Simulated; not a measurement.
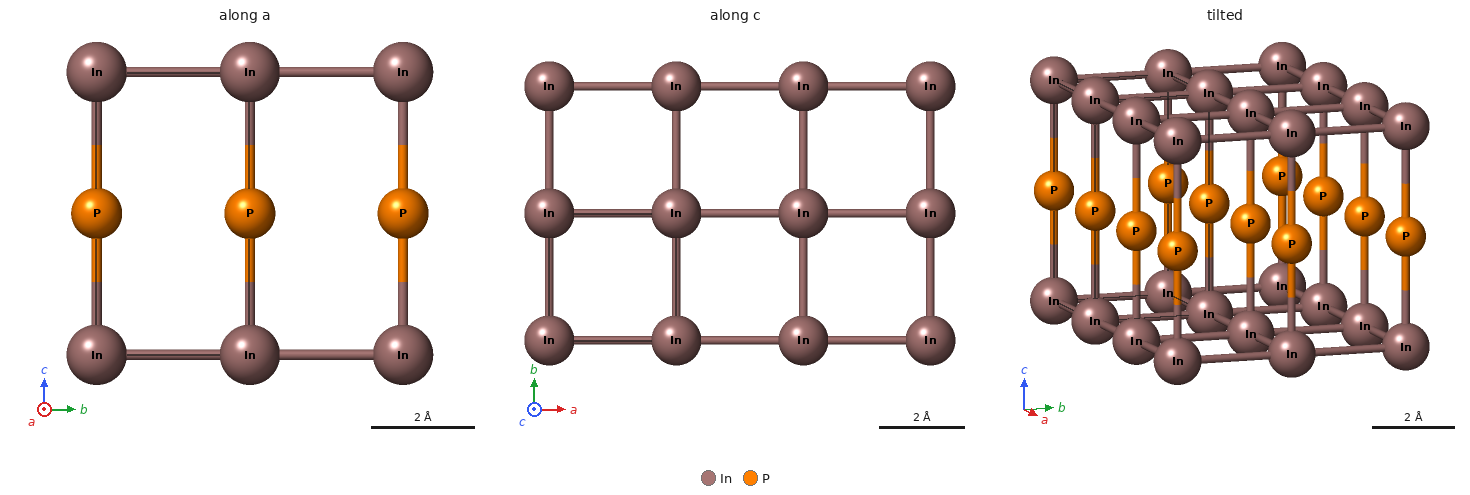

A ball-and-stick picture of a crystal structure, seen along the a axis, along the c axis and slightly off an axis. Shown are 3×2×1 repeats of the conventional unit cell, one of them outlined in solid lines. Cell: a = 2.989 Å, b = 2.989 Å, c = 5.518 Å, α = 90.00°, β = 90.00°, γ = 90.00°.

What is this?

Formula: InP. The atoms follow space group P4/mmm (No. 123); the Bravais lattice is primitive tetragonal. Atoms per cell: 2 (1 In, 1 P). The coordination, counted out to bonding distance, is In 6 and P 2.

The initial geometry was a structure listed in the Materials Project, with elements exchanged, so it need not be a known form of the compound. The cell was then strained or its atoms displaced on purpose. It was run through an electronic-structure code as a DFT input.

At this level of theory the cell isn't at rest (stretched, at -7 GPa), so its distances can differ from those at equilibrium, the more so the softer the solid.

The PBEsol single point behind this (2 atoms in its input) took 15 s (wall time) on one thread (processor not recorded). Launch command: `dft run input.yaml --threads 1 --pin off --max-ram 1331MiB --backend cpu --events-out ev --progress --plain --runs-dir out`. The program was a development build.
